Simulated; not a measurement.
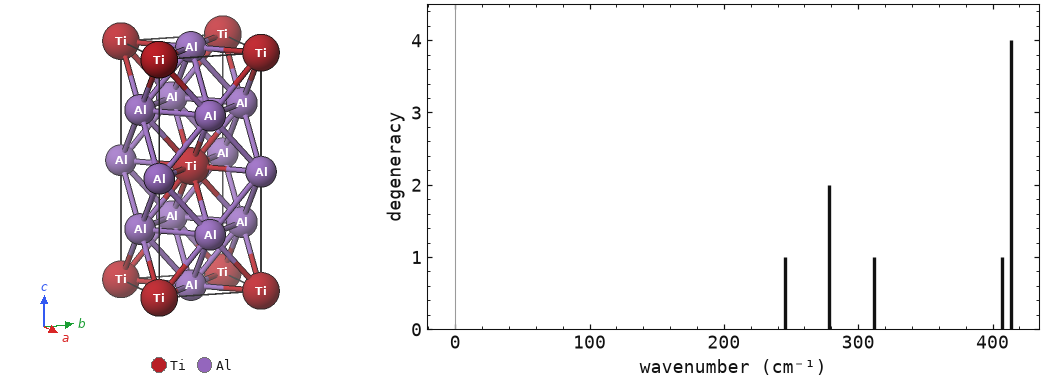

The figure shows the zone-centre optical phonon frequencies (the three acoustic modes are left out) for TiAl₃, space group I4/mmm (No. 139). The conventional cell is drawn beside the plot.

Starting cell:
```xyz
4
Lattice="-1.8337 1.8337 4.0859 1.8337 -1.8337 4.0859 1.8337 1.8337 -4.0859" Properties=species:S:1:pos:R:3 pbc="T T T"
Ti    0.0000    0.0000    0.0000
Al    0.0000    0.0000    4.0859
Al    0.0000    1.8337    2.0430
Al    1.8337    0.0000    2.0430
```

Calculation: harmonic phonon frequencies at the zone centre with atoms at rest in the given cell, without the long-range term of polar modes, the three translations left out, imaginary frequencies are negative; plane waves with PAW datasets, Γ-centred k mesh. Level: PBEsol, no spin polarisation.

- wave cutoff: 420 eV
- k mesh: 16×16×16
- occupations: Fermi–Dirac
- smearing width: 0.15 eV
- pressure: 18 GPa
- phonon method: linear response

This calculation gives: highest mode 413.8 cm⁻¹ and lowest optical mode 245.3 cm⁻¹.

Now the cell is expanded by 7.2 % in volume, to 14.73 Å³/atom, with shape and atoms relaxed (pressure 7 GPa against 18). Predict the effect.

The highest mode falls from 413.8 to 376.7 cm⁻¹ (−9.0 %) and the lowest optical mode falls from 245.3 to 221.7 cm⁻¹ (−10 %). The shift of the highest mode amounts to a Grüneisen parameter of 1.35.

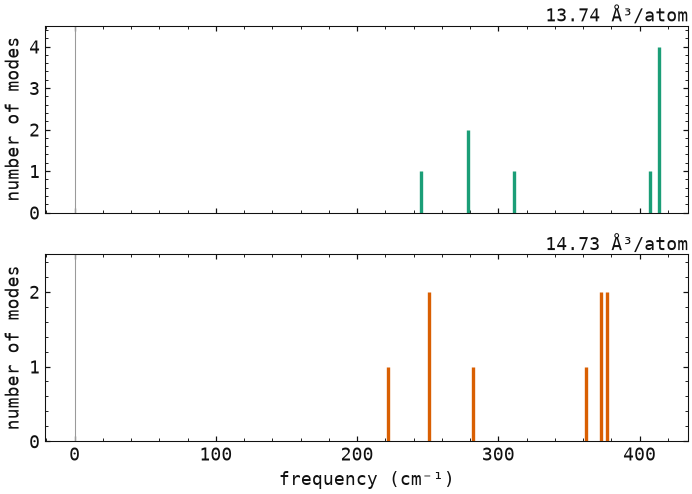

The two results together.

For both, limits of the calculation: metal sensitive to the k mesh.

Cost: of two timed runs behind this (PBEsol phonon), the shorter took 4 min of wall time and the longer 4.3 min, on one thread of Intel Xeon Platinum 8488C (Sapphire Rapids). Launch command: `dft run input.yaml --threads 1 --pin off --max-ram 3072MiB --backend cpu --events-out ev --progress --plain --runs-dir out`. The hosts were shared, and the program was a development build.
